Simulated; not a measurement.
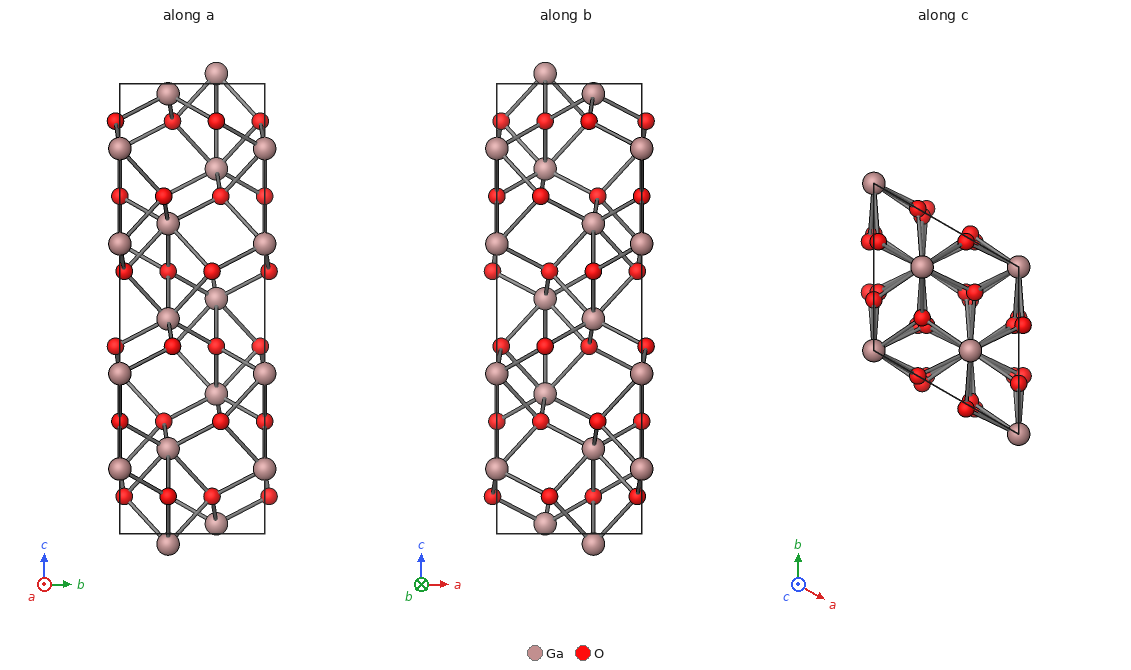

The crystal in a ball-and-stick representation, seen along the a axis, along the b axis and along the c axis. The frame is the conventional unit cell; atoms at its boundary are shown with their periodic copies.

The box has a = 5.058 Å, b = 5.058 Å, c = 13.623 Å, α = 90.00°, β = 90.00°, γ = 120.00°.

The composition is Ga₂O₃.

### What are the crystal system and the lattice centring?

Rhombohedral (trigonal R) lattice; the crystal system is trigonal.

### Identify the space group.

R-3c (No. 167), with Ga on 12c and O on 18e.

### What is Ga bonded to?

Six O in a distorted octahedral arrangement at about 2.0 to 2.1 Å.

Its origin is a structure listed in the Materials Project. The geometry is the end of a relaxation with DFT PBE, scalar-relativistic, plane waves, PAW.

Cost: a run of the PBE cell relaxation behind this (10 atoms in its input) took 6 s of wall time on 4 threads of Arm Neoverse V2, with a peak memory of 0.52 GiB. The host was shared, and the program was a development build.
